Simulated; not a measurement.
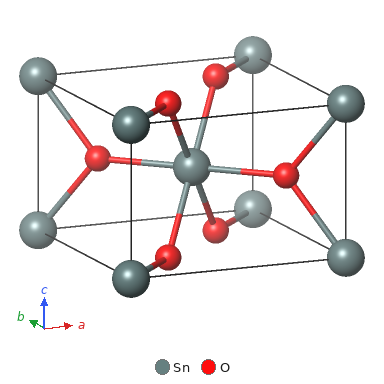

System: SnO₂, space group P4_2/mnm (No. 136). The picture shows the cell.

Structure:
```
CELL_PARAMETERS angstrom
4.72127 0.00000 0.00000
0.00000 4.72425 0.00000
0.00000 0.00000 3.19002
ATOMIC_POSITIONS crystal
Sn 0.50000 0.50000 0.50000
Sn 0.00000 0.00000 0.00000
O 0.30557 0.30657 0.00000
O 0.80557 0.19343 0.50000
O 0.19443 0.80657 0.50000
O 0.69443 0.69343 0.00000
```

Method: biaxial strain in the xy plane and strain along z of a crystal, fractional coordinates fixed, by plane-wave density functional theory with PAW datasets, free energies less that of the undisturbed cell, pressure positive in compression. Level: LDA, no spin polarisation.

wave cutoff 420 eV; k mesh 6×6×8; occupations Gaussian; smearing width 0.05 eV; k shift (0, 0, 0) (mesh steps); start relaxed.

Describe the result: the map of the energy change and pressure over strain zz and strain xx = yy. The grid: strain zz −0.03, −0.015, 0, 0.015, 0.03 ; strain xx = yy −0.03, −0.015, 0, 0.015, 0.03.

At the origin the energy is lower than all eight neighbouring grid points, so a minimum lies at or close to the given structure. The energy change is least, 0.00 meV/atom, at strain zz of 0 and strain xx = yy of 0, and largest, 72.78 meV/atom, at strain zz of −0.03 and strain xx = yy of −0.03. Near the origin the softest direction lies along strain zz, turned by about 29° so that strain xx = yy takes the opposite sign; the curvature across the valley is 3.8 times that along it. The pressure is least, −15.45 GPa, at strain zz of 0.03 and strain xx = yy of 0.03, and largest, 24.57 GPa, at strain zz of −0.03 and strain xx = yy of −0.03.

Energy change (meV/atom); rows strain xx = yy, columns strain zz:
```csv
,-0.03,-0.015,0,0.015,0.03
-0.03,72.78,47.41,31.33,23.52,23.09
-0.015,35.74,17.16,7.42,5.60,10.75
0,16.35,3.91,0.00,3.57,13.79
0.015,12.37,5.60,6.89,15.36,30.12
0.03,21.96,20.21,26.22,39.07,57.89
```

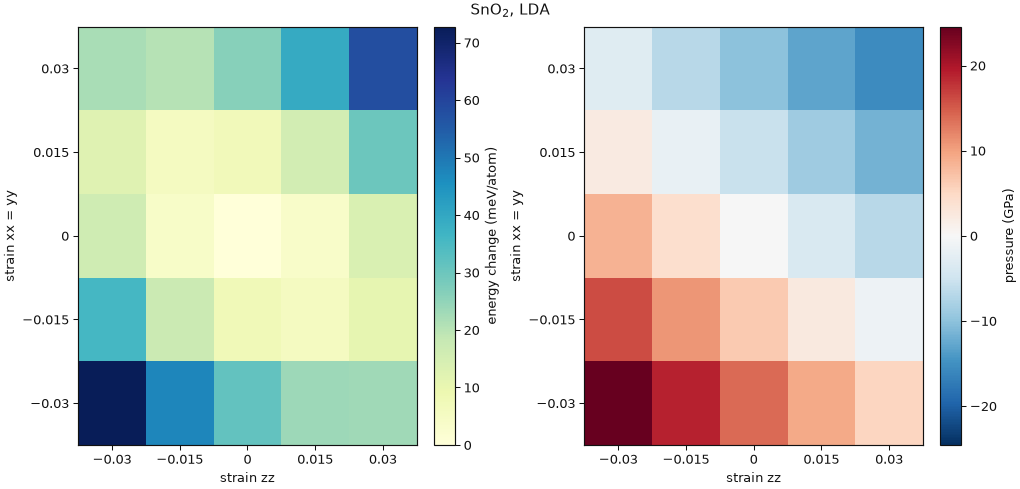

Run times: 25 of the runs behind this (LDA single point; inputs of 6 atoms) took 1.9 to 20 s of wall time each (median 2.2 s), on 1 to 2 threads of AMD EPYC 9R45 (Zen 5) or Intel Xeon at 2.5 GHz (Skylake/Cascade Lake). Launch command of the longest: `dft run input.yaml --threads 1 --pin off --max-ram 2560MiB --backend cpu --events-out ev --progress --plain --runs-dir out`. The hosts were shared, so the times are rough. The program was a development build.
